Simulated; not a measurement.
Consider Sn2O3 (slab).

```cif
data_structure
_symmetry_space_group_name_H-M 'P 1'
_symmetry_Int_Tables_number 1
_cell_length_a 3.8682
_cell_length_b 3.8682
_cell_length_c 25.1346
_cell_angle_alpha 90.000
_cell_angle_beta 90.000
_cell_angle_gamma 90.000
_cell_volume 376.08
loop_
_atom_site_label
_atom_site_type_symbol
_atom_site_fract_x
_atom_site_fract_y
_atom_site_fract_z
_atom_site_occupancy
O1 O 0.00000 0.00000 0.27947 1
O2 O 0.50000 0.50000 0.27947 1
Sn1 Sn 0.00000 0.50000 0.27916 1
Sn2 Sn 0.50000 0.00000 0.45349 1
O3 O 0.00000 0.00000 0.50000 1
O4 O 0.50000 0.50000 0.50000 1
Sn3 Sn 0.00000 0.50000 0.54651 1
Sn4 Sn 0.50000 0.00000 0.72084 1
O5 O 0.00000 0.00000 0.72053 1
O6 O 0.50000 0.50000 0.72053 1
```

Method: DFT PBE, scalar-relativistic, plane waves, PAW.

What can the converged valence pseudo-density and electron localisation function tell about the bonding?

Sn–O (1.93 Å): ρ at the midpoint is about 0.85 e/Å³; the ELF peaks at about 0.75 in the valence shell of O, 0.6 Å from its nucleus, and is about 0.25 at the midpoint (no localised pair shows between them).

Metal or insulator at this level of theory?

It has no gap at the Fermi level in this calculation.

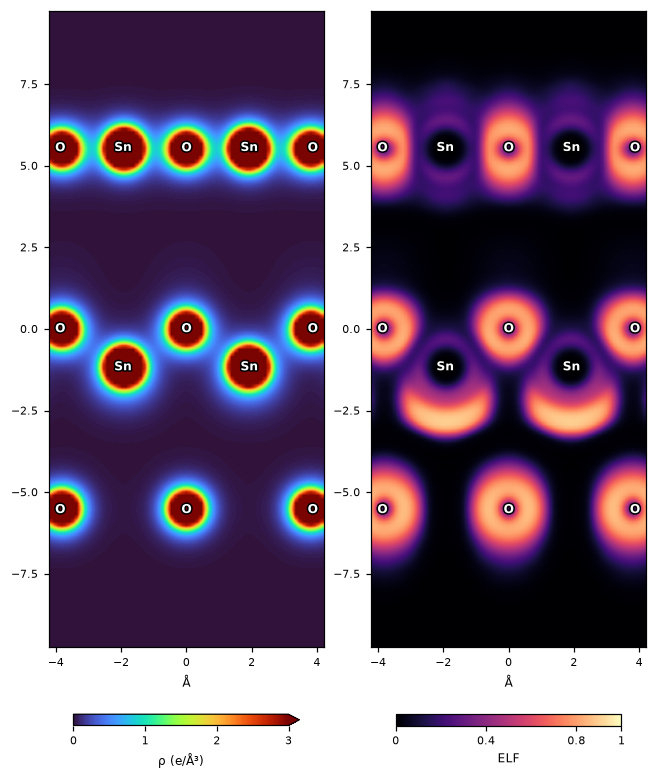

Computed valence pseudo-density and electron localisation function on the (100) plane of the calculation cell, a cut from vacuum to vacuum, in this order. 

The density is the valence pseudo-density of a PAW calculation; it isn't the true density close to the nuclei.

Cost: the PBE relaxation behind this (10 atoms in its input) took 8.1 min (wall time) on one thread of virtual AMD Turin (Zen 5), with a peak memory of 0.68 GiB. The command was `dft run input.yaml --threads 1 --pin off --max-ram 2560MiB --backend cpu --events-out ev --progress --plain --runs-dir out`. The host was shared, and the program was a development build.
